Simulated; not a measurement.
Single-point calculation, with input and output: Ti$_{3}$O

The run: single-point calculation of Ti$_{3}$O (slab, 4 atoms in the cell). Method and program: DFT, PBE, plane waves, PAW, PAW set soft_1, no spin polarisation.

The structure derives from an entry of the Crystallography Open Database. Some settings of this run were made unusual or wrong on purpose. Figures and captions count atoms from 1; the log counts them from 0 in places.

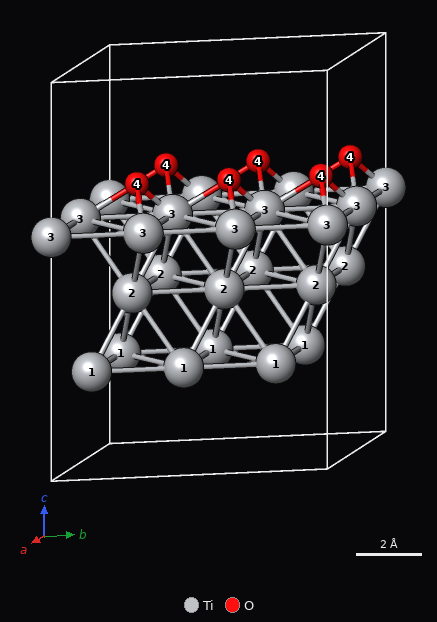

**Figure 1.** The input geometry (ball-and-stick view of the 2 × 3 repeat of the cell, with the vacuum cut short, seen slightly off an axis; atoms are numbered from 1 in the order of the input).

The input
```yaml
crystal:
  lattice:
    - [2.9075446931, 0.0, 0.0]
    - [-1.4537723466, 2.5180075669, 0.0]
    - [0.0, 0.0, 19.9935258482]
  atoms:
    - { symbol: Ti, position: [0.6666666667, 0.3333333333, 0.2000647625] }
    - { symbol: Ti, position: [0.3333333333, 0.6666666667, 0.3124429306] }
    - { symbol: Ti, position: [0.0, 0.0, 0.4248138079] }
    - { symbol: O, position: [0.1666666667, 0.6666666667, 0.4802003999] }
basis:
  ecutwfc: 420
kpoints:
  mp_grid: { grid: [1, 1, 1] }
hamiltonian:
  xc: pbe
  pseudopotentials: { kind: paw, paw: { folder: soft_1 } }
scf:
  occupations: { method: gaussian, width: 0.1 }
  max_iter: 75
output:
  forces: true
  eigenvalues: true
efield:
  axis: 3
  dipole_correction: true
  ramp_width: 0.04
```

Machine: 1 thread of Arm Neoverse V1, 24 GiB of memory available, shared host.

Launch command:
```bash
dft run input.yaml --threads 1 --pin off --max-ram 3072MiB --backend cpu --events-out ev --progress --plain --runs-dir out
```

Output
```
Engine: dft, aarch64-unknown-linux-gnu
Pseudopotentials: kind: paw
Pseudopotential: Ti, paw, valence charge 12, recommended cutoff 420 eV (normal), [file]
Pseudopotential: O, paw, valence charge 6, recommended cutoff 420 eV (normal), [file]
Functional definition: PBE
  parameter kappa = 0.804
  parameter beta = 0.06672455060314922
  exchange = pbe_x(kappa = kappa, mu = beta*pi^2/3)
  correlation = pbe_c(beta = beta)
Crystal: 4 atoms, lattice volume = 146.377 Å³
Basis set: ecut = 420 eV, 2839 PW (Γ), exchange–correlation on 40×40×270 points (8 copies of the dense FFT grid, shifted against one another)
Bands: 26, of which v1, the nominal top of the filled ones, is band 21 counted from 1 (20 counted from 0)
Symmetry: 1 space group operations
Space group: P1 (ITA 1), of the structure as read, at distance tolerance 5.3e-5 Å
k-points: 1
Non-local potential: Ti, projectors of the file, l = 0: 3, l = 1: 2, l = 2: 3, l = 3: 1
Non-local potential: O, projectors of the file, l = 0: 2, l = 1: 2, l = 2: 1
PAW form: soft (Blöchl's): semilocal exchange-correlation on the pseudo side does not see the compensation charge
PAW one-centre angular grid: Ti, 590 points (default); XC on 64 Gauss nodes
PAW one-centre angular grid: O, 110 points (default); XC on 64 Gauss nodes
Initial density: superposition of atomic densities (neutral atoms: chi_scale 0, normalization atom)
Initial wavefunctions: pseudopotential atomic-orbital guess
Functional: x = pbe(κ = 0.804, μ = 0.2195149727645171), c = pbe(β = 0.06672455060314922)
SCF iter   1: F=—  HF=-8070.459028 eV  |F-HF|=—  |Δ(HF+E_count)|=         —  Δρ=1.24e-1  dr2=7.43e1  ethr=3.10e-3  p=-0.000 e·Å  D=-2.65e-6 V/Å  ΔV_dip=0.00 eV  dr2_dipole=1.03e1  V_vac-E_F(+/−)=7.81/7.81 eV  ⟨swp⟩=8.0  Hψ=130  notcnv=0
efield: sawtooth ramp at fractional position 0.8201 (placed from the atoms, in the widest stretch of the axis that holds none; the zero of the levels goes with the place), width 0.0400; the density the first Hamiltonian is built on has a dipole p = -0.000 e·Å; the dipole correction subtracts the counter field D = -2.65e-6 V/Å, which shifts the + side's vacuum level by +0.00 eV against the − side's; the planar-averaged density in the ramp window peaks in size at 2.1e-6 e/Å³
preconditioner: auto → LDOS  [metal: Δε(μ)=0.091 eV  Ē_g=4.664 eV  σ=0.100 eV  W_gap=0.48  n_scr=14 (ndim 8)  ℏωp=12.3 eV  f_vac=0.537  D(μ)=20.79/eV (n_scr^D=338)  β→1.0]
SCF iter   2: F=—  HF=-8072.535753 eV  |F-HF|=—  |Δ(HF+E_count)|=    2.08e0  Δρ=1.16e-1  dr2=1.06e2  ethr=3.10e-3  p=-0.131 e·Å  D=-1.62e-1 V/Å  ΔV_dip=3.24 eV  dr2_dipole=4.67e1  V_vac-E_F(+/−)=4.10/0.86 eV  ⟨swp⟩=5.0  Hψ=82  notcnv=0
SCF iter   3: F=—  HF=-8069.883680 eV  |F-HF|=—  |Δ(HF+E_count)|=    2.65e0  Δρ=1.37e-1  dr2=1.24e2  ethr=3.10e-3  p=0.134 e·Å  D=1.65e-1 V/Å  ΔV_dip=-3.30 eV  dr2_dipole=3.26e1  V_vac-E_F(+/−)=4.07/7.37 eV  ⟨swp⟩=5.0  Hψ=69  notcnv=0
SCF iter   4: F=—  HF=-8067.943992 eV  |F-HF|=—  |Δ(HF+E_count)|=    1.94e0  Δρ=6.77e-2  dr2=1.81e1  ethr=3.10e-3  p=0.110 e·Å  D=1.36e-1 V/Å  ΔV_dip=-2.71 eV  dr2_dipole=2.51e0  V_vac-E_F(+/−)=4.88/7.59 eV  ⟨swp⟩=2.0  Hψ=48  notcnv=0
SCF iter   5: F=—  HF=-8067.139851 eV  |F-HF|=—  |Δ(HF+E_count)|=   8.04e-1  Δρ=3.49e-2  dr2=3.54e0  ethr=3.10e-3  p=0.076 e·Å  D=9.43e-2 V/Å  ΔV_dip=-1.89 eV  dr2_dipole=6.76e-2  V_vac-E_F(+/−)=5.28/7.16 eV  ⟨swp⟩=7.0  Hψ=78  notcnv=0
SCF iter   6: F=—  HF=-8067.329411 eV  |F-HF|=—  |Δ(HF+E_count)|=   1.90e-1  Δρ=4.30e-2  dr2=7.82e0  ethr=3.10e-3  p=0.015 e·Å  D=1.83e-2 V/Å  ΔV_dip=-0.36 eV  dr2_dipole=2.52e0  V_vac-E_F(+/−)=5.40/5.76 eV  ⟨swp⟩=2.0  Hψ=33  notcnv=0  recentre
SCF iter   7: F=—  HF=-8067.130367 eV  |F-HF|=—  |Δ(HF+E_count)|=   1.99e-1  Δρ=2.58e-2  dr2=2.39e0  ethr=3.10e-3  p=0.055 e·Å  D=6.82e-2 V/Å  ΔV_dip=-1.36 eV  dr2_dipole=3.91e-2  V_vac-E_F(+/−)=5.34/6.70 eV  ⟨swp⟩=2.0  Hψ=36  notcnv=0
SCF iter   8: F=—  HF=-8067.090754 eV  |F-HF|=—  |Δ(HF+E_count)|=   3.96e-2  Δρ=2.10e-2  dr2=1.26e0  ethr=3.10e-3  p=0.035 e·Å  D=4.33e-2 V/Å  ΔV_dip=-0.87 eV  dr2_dipole=2.78e-4  V_vac-E_F(+/−)=5.24/6.10 eV  ⟨swp⟩=2.0  Hψ=36  notcnv=0
SCF iter   9: F=—  HF=-8067.074850 eV  |F-HF|=—  |Δ(HF+E_count)|=   1.59e-2  Δρ=1.58e-2  dr2=1.85e0  ethr=2.99e-3  p=0.017 e·Å  D=2.07e-2 V/Å  ΔV_dip=-0.41 eV  dr2_dipole=3.07e-1  V_vac-E_F(+/−)=5.28/5.69 eV  ⟨swp⟩=1.0  Hψ=26  notcnv=0
SCF iter  10: F=—  HF=-8067.069790 eV  |F-HF|=—  |Δ(HF+E_count)|=   5.06e-3  Δρ=7.93e-3  dr2=3.48e-1  ethr=2.99e-3  p=0.027 e·Å  D=3.33e-2 V/Å  ΔV_dip=-0.67 eV  dr2_dipole=1.50e-1  V_vac-E_F(+/−)=5.21/5.88 eV  ⟨swp⟩=1.0  Hψ=26  notcnv=0
SCF iter  11: F=—  HF=-8067.067926 eV  |F-HF|=—  |Δ(HF+E_count)|=   1.86e-3  Δρ=6.36e-3  dr2=1.11e-1  ethr=8.28e-4  p=0.025 e·Å  D=3.11e-2 V/Å  ΔV_dip=-0.62 eV  dr2_dipole=1.39e-2  V_vac-E_F(+/−)=5.17/5.80 eV  ⟨swp⟩=2.0  Hψ=27  notcnv=0
SCF iter  12: F=—  HF=-8067.068004 eV  |F-HF|=—  |Δ(HF+E_count)|=   7.80e-5  Δρ=4.87e-3  dr2=5.75e-2  ethr=2.64e-4  p=0.023 e·Å  D=2.81e-2 V/Å  ΔV_dip=-0.56 eV  dr2_dipole=1.44e-4  V_vac-E_F(+/−)=5.16/5.73 eV  ⟨swp⟩=2.0  Hψ=27  notcnv=0
SCF iter  13: F=—  HF=-8067.067690 eV  |F-HF|=—  |Δ(HF+E_count)|=   3.14e-4  Δρ=2.11e-3  dr2=9.66e-3  ethr=1.37e-4  p=0.022 e·Å  D=2.71e-2 V/Å  ΔV_dip=-0.54 eV  dr2_dipole=4.46e-5  V_vac-E_F(+/−)=5.16/5.70 eV  ⟨swp⟩=2.0  Hψ=27  notcnv=0
SCF iter  14: F=—  HF=-8067.067773 eV  |F-HF|=—  |Δ(HF+E_count)|=   8.25e-5  Δρ=1.06e-3  dr2=3.90e-3  ethr=2.30e-5  p=0.021 e·Å  D=2.65e-2 V/Å  ΔV_dip=-0.53 eV  dr2_dipole=8.31e-4  V_vac-E_F(+/−)=5.16/5.69 eV  ⟨swp⟩=2.0  Hψ=37  notcnv=0
SCF iter  15: F=—  HF=-8067.068052 eV  |F-HF|=—  |Δ(HF+E_count)|=   2.80e-4  Δρ=7.57e-4  dr2=1.27e-3  ethr=9.29e-6  p=0.021 e·Å  D=2.59e-2 V/Å  ΔV_dip=-0.52 eV  dr2_dipole=1.97e-4  V_vac-E_F(+/−)=5.16/5.68 eV  ⟨swp⟩=1.0  Hψ=26  notcnv=0
SCF iter  16: F=—  HF=-8067.068235 eV  |F-HF|=—  |Δ(HF+E_count)|=   1.83e-4  Δρ=5.39e-4  dr2=4.39e-4  ethr=3.02e-6  p=0.020 e·Å  D=2.51e-2 V/Å  ΔV_dip=-0.50 eV  dr2_dipole=5.45e-5  V_vac-E_F(+/−)=5.16/5.66 eV  ⟨swp⟩=1.0  Hψ=26  notcnv=0
SCF iter  17: F=—  HF=-8067.068357 eV  |F-HF|=—  |Δ(HF+E_count)|=   1.22e-4  Δρ=2.92e-4  dr2=1.36e-4  ethr=1.05e-6  p=0.020 e·Å  D=2.48e-2 V/Å  ΔV_dip=-0.50 eV  dr2_dipole=1.85e-5  V_vac-E_F(+/−)=5.16/5.66 eV  ⟨swp⟩=2.0  Hψ=28  notcnv=0
SCF iter  18: F=—  HF=-8067.068420 eV  |F-HF|=—  |Δ(HF+E_count)|=   6.23e-5  Δρ=1.40e-4  dr2=1.19e-5  ethr=3.24e-7  p=0.020 e·Å  D=2.47e-2 V/Å  ΔV_dip=-0.49 eV  dr2_dipole=8.16e-7  V_vac-E_F(+/−)=5.16/5.66 eV  ⟨swp⟩=2.0  Hψ=27  notcnv=0
SCF iter  19: F=—  HF=-8067.068440 eV  |F-HF|=—  |Δ(HF+E_count)|=   1.99e-5  Δρ=9.09e-5  dr2=1.58e-5  ethr=2.82e-8  p=0.020 e·Å  D=2.48e-2 V/Å  ΔV_dip=-0.50 eV  dr2_dipole=2.38e-6  V_vac-E_F(+/−)=5.16/5.66 eV  ⟨swp⟩=2.0  Hψ=37  notcnv=0
SCF iter  20: F=—  HF=-8067.068452 eV  |F-HF|=—  |Δ(HF+E_count)|=   1.20e-5  Δρ=6.34e-5  dr2=5.09e-6  ethr=2.82e-8  p=0.020 e·Å  D=2.51e-2 V/Å  ΔV_dip=-0.50 eV  dr2_dipole=2.84e-7  V_vac-E_F(+/−)=5.16/5.66 eV  ⟨swp⟩=2.0  Hψ=29  notcnv=0
SCF iter  21: F=—  HF=-8067.068453 eV  |F-HF|=—  |Δ(HF+E_count)|=   1.13e-6  Δρ=3.67e-5  dr2=2.72e-6  ethr=1.21e-8  p=0.020 e·Å  D=2.52e-2 V/Å  ΔV_dip=-0.50 eV  dr2_dipole=5.66e-7  V_vac-E_F(+/−)=5.16/5.66 eV  ⟨swp⟩=2.0  Hψ=27  notcnv=0
SCF iter  22: F=—  HF=-8067.068454 eV  |F-HF|=—  |Δ(HF+E_count)|=   1.75e-6  Δρ=1.99e-5  dr2=8.06e-7  ethr=6.49e-9  p=0.020 e·Å  D=2.52e-2 V/Å  ΔV_dip=-0.50 eV  dr2_dipole=1.01e-7  V_vac-E_F(+/−)=5.16/5.67 eV  ⟨swp⟩=2.0  Hψ=33  notcnv=0
SCF iter  23: F=—  HF=-8067.068455 eV  |F-HF|=—  |Δ(HF+E_count)|=   2.87e-7  Δρ=1.16e-5  dr2=1.57e-7  ethr=1.92e-9  p=0.020 e·Å  D=2.52e-2 V/Å  ΔV_dip=-0.50 eV  dr2_dipole=3.53e-8  V_vac-E_F(+/−)=5.16/5.67 eV  ⟨swp⟩=1.0  Hψ=26  notcnv=0
SCF iter  24: F=-8067.068455 eV  HF=-8067.068455 eV  |F-HF|=1.57e-7  |Δ(HF+E_count)|=   2.38e-7  Δρ=8.07e-6  dr2=5.64e-8  ethr=2.38e-10  p=0.020 e·Å  D=2.52e-2 V/Å  ΔV_dip=-0.50 eV  dr2_dipole=5.64e-9  V_vac-E_F(+/−)=5.16/5.67 eV  ⟨swp⟩=7.0  Hψ=124  notcnv=0
SCF 1 converged in 24 iterations: F = -8067.068455 eV  dr2 = 5.64e-8
  greatest PAW one-centre occupation: 1.001 electrons in one spin orbital (limit 2), on the Ti atom at site 0 (counted from 0), in its partial waves of l = 1
```

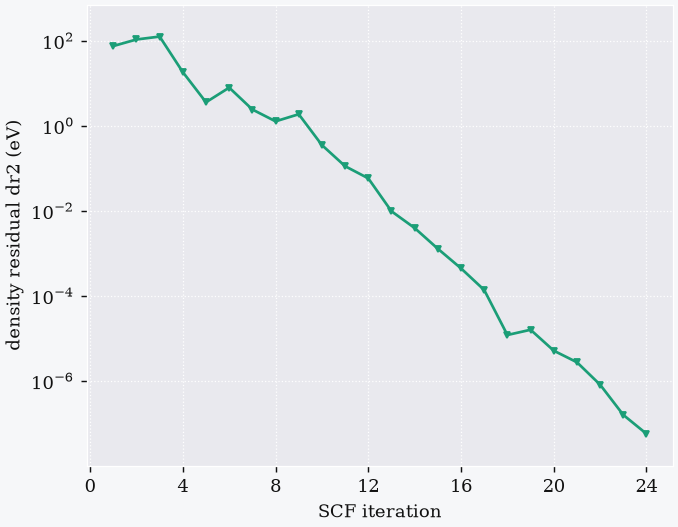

**Figure 2.** Convergence of the self-consistent field: density residual dr2 against the SCF iteration. The residual comes down, with one marked jump up, by a factor of about 2, at step 6.

```
SCF converged after 24 iterations
Free energy (F): -8067.068455 eV
Harris-Foulkes:  -8067.068455 eV  (|F-HF|=1.57e-7)
Internal energy: -8066.905449 eV  (E = F + TS)
E sigma→0 (E₀):  -8066.986952 eV
Entropy (-TS):   -0.163006 eV (-40.752 meV/atom)
Fermi energy:    2.241772 eV
Dipole field:    D = 0.025368 V/Å  (p = 0.020521 e·Å, saw-weighted, corrected)
Work function:   Φ+ = 5.1604 eV   Φ− = 5.6676 eV
Levels:          The Fermi level and band energies are counted from a zero that moves with the ramp; work functions are not
--- Per-component energies (eV) ---
  E_band       = -947.142063
  E_kinetic    = 1026.300999
  E_local      = -32280.036503  (includes V_loc(G=0)·N_el)
  E_nonlocal   = 234.722969
  E_hartree    = 15590.713163
  E_xc         = -423.257662
  E_vxc        = -531.583989  (∫ρ·V_xc dr)
  E_paw        = -3295.848148  (= ΣΔE_a)
  E_vpaw       = -578.069623  (= ΣTr[D̂ρ^β])
  E_aug_tail   = 0.000558  (compensation charges beyond the density's cutoff)
  E_efield     = 0.000260  (sawtooth field / dipole correction)
  E_vefield    = 0.079899  (∫n·V_field dr)
  E_ewald      = 11080.498915
  E_smearing   = -0.163006  (= −TS)
  E_closure    = -0.000000  (closes the sum)
  Σ components = -8067.068455   (vs F -8067.068455, Δ=0.00e0)
--- Forces (eV/Å), atoms counted from 1 ---
  atom   1  Ti    -0.01706586    -0.37899087    -4.56241092
  atom   2  Ti     0.39332600     0.50382611    -0.40365244
  atom   3  Ti    -0.33767607     0.16564254    11.61476086
  atom   4  O     -0.03859205    -0.29048687    -6.64870129
  max |Σ_I F_I| component: 9.08e-6 eV/Å
--- Band table (eV) ---
  k-point 0: bands = ["-55.3179", "-55.0802", "-54.9327", "-31.9342", "-31.4712", "-31.3482", "-31.1939", "-31.1532", "-31.0952", "-31.0847", "-31.0103", "-30.8128", "-17.1828", "-4.4058", "-3.7158", "-2.9120", "-2.0536", "-1.8109", "0.5613", "2.1122", "2.2416", "2.2659", "2.3225", "2.3850", "2.3906", "2.6393"]
```

Outcome

```tsv
quantity	value
outcome	converged
electrons treated	42
free energy	−8067.0685 eV
Fermi energy	2.242 eV
gap on the k-point mesh	0.02 eV
largest force (length of the vector)	11.621 eV/Å
wall time	1.9 s
peak memory	0.28 GiB
```

What went wrong

This input holds a deliberate fault: one k-point for a small cell (`kpoints.mp_grid.grid`). One point cannot sample the zone of a small cell. The run converged all the same; its numbers are those of the faulty input and shouldn't be used.
